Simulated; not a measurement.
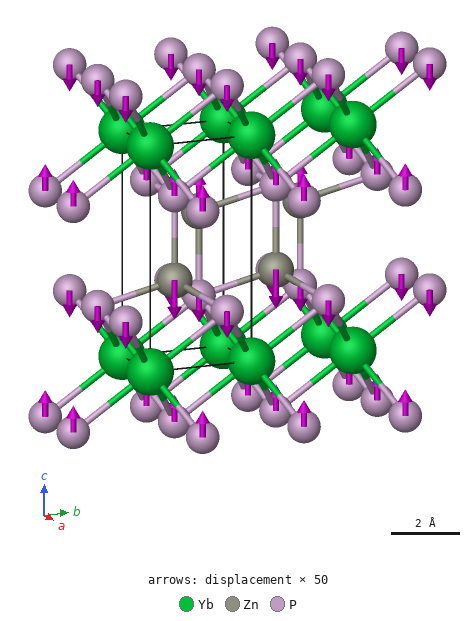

A relaxation of solid YbZn2P2 (set up in P-3m1). The starting structure is drawn; purple arrows show the displacements (the part carried along by the change of the cell is left out), magnified 50 times.

A ball-and-stick model of the cell of the calculation, repeated 1 × 2 × 1 with one cell outlined, seen slightly off an axis.

Level of theory: DFT PBE, scalar-relativistic, plane waves, PAW. Set-up: plane-wave cutoff 420 eV; k-point mesh 9 × 9 × 6; occupations gaussian; smearing width 0.05 eV; no spin polarisation; cell and atoms relaxed; force threshold 0.005 eV/Å; at most 80 steps.

Atoms of which element are displaced furthest, and by how much?

Zinc: up to 0.023 Å, against 0.016 Å for phosphorus.

What happened in the run?

The energy falls by 3.0 meV per atom in 4 accepted moves (5 points after the start). Largest force component: 0.073 eV/Å at the start, 0.0018 eV/Å at the end. The pressure goes from −1.24 to −0.01 GPa. The SCF was repeated once at an unchanged geometry on a basis and grid sized afresh for the cell, which shifted the energy by 0.2 meV per atom at most. The largest moves relative to the cell, 0.023 Å, are those of Zn atoms. Largest moves by element: Zn 0.023 Å, P 0.016 Å. Yb stays in place. The drawn cell changes as follows: a = b 4.048 → 4.045 Å (−0.1 %), c 6.766 → 6.638 Å (−1.9 %); the volume changes by −2.1 %. Among the contacts that change: P–Yb 2.921 → 2.890 Å, P–Zn 2.538 → 2.529 Å, P–Zn 2.447 → 2.439 Å. The space group stays P-3m1 (No. 164).

Limits of the set-up: 4f states are treated without a Hubbard U.

Time and hardware: the PBE cell relaxation behind this (5 atoms in its input) needed 10 s of wall time on 8 threads of AMD EPYC 7R43 (Zen 3), with a peak memory of 0.71 GiB. Command: `dft run input.yaml --threads 8 --pin off --max-ram 14336MiB --backend cpu --events-out ev --progress --plain --runs-dir out`. The host was shared with other jobs. The program was a development build.
